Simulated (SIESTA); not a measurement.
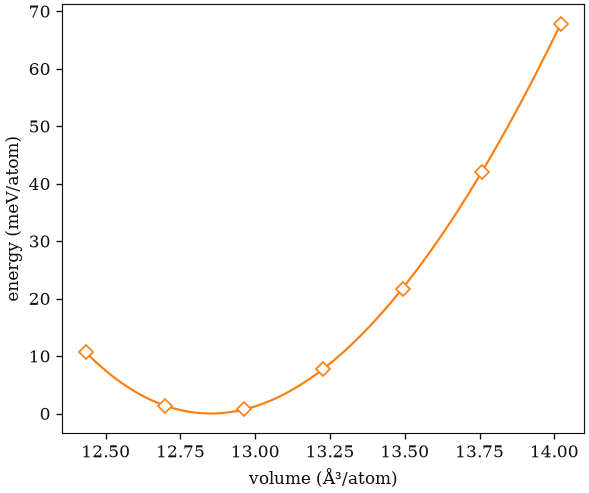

Plotted: energy against volume.

Calculation (SIESTA 5.4.2): DFT in numerical atomic orbitals with pseudopotentials, no spin polarisation; energies at scaled volumes of the given cell, shape and fractions fixed, counted from the fit's minimum, third-order Birch-Murnaghan fit. Level: PBEsol.

For which of these solids was it computed?
A. CaO, Fm-3m (No. 225)
B. Mo, Im-3m (No. 229)
C. NaCl, Pm-3m (No. 221)
D. ZrC, Fm-3m (No. 225)

Answer. D, ZrC: energy from 0.75 meV/atom to 67.80 meV/atom, V0 12.85 Å³/atom, B0 237 GPa. The others give: CaO, energy from −0.01 meV/atom to 29.47 meV/atom, V0 13.6 Å³/atom, B0 118 GPa; NaCl, energy from 0.09 meV/atom to 23.88 meV/atom, V0 20.32 Å³/atom, B0 32.3 GPa; Mo, energy from 0.22 meV/atom to 88.75 meV/atom, V0 15.51 Å³/atom, B0 286 GPa.

For CaO, limits of the calculation: mulliken charges mean little with such far-reaching orbitals.

For Mo, limits of the calculation: mulliken charges mean little with such far-reaching orbitals.

For NaCl, limits of the calculation: mulliken charges mean little with such far-reaching orbitals.

For ZrC, limits of the calculation: mulliken charges mean little with such far-reaching orbitals.

Timing: 4 timed runs behind this (PBEsol equation of state) needed 4.5 to 11 min of wall time each, on one thread of various AMD EPYC, Arm Neoverse and Intel Xeon processors. The hosts were shared with other jobs, which can slow a run.
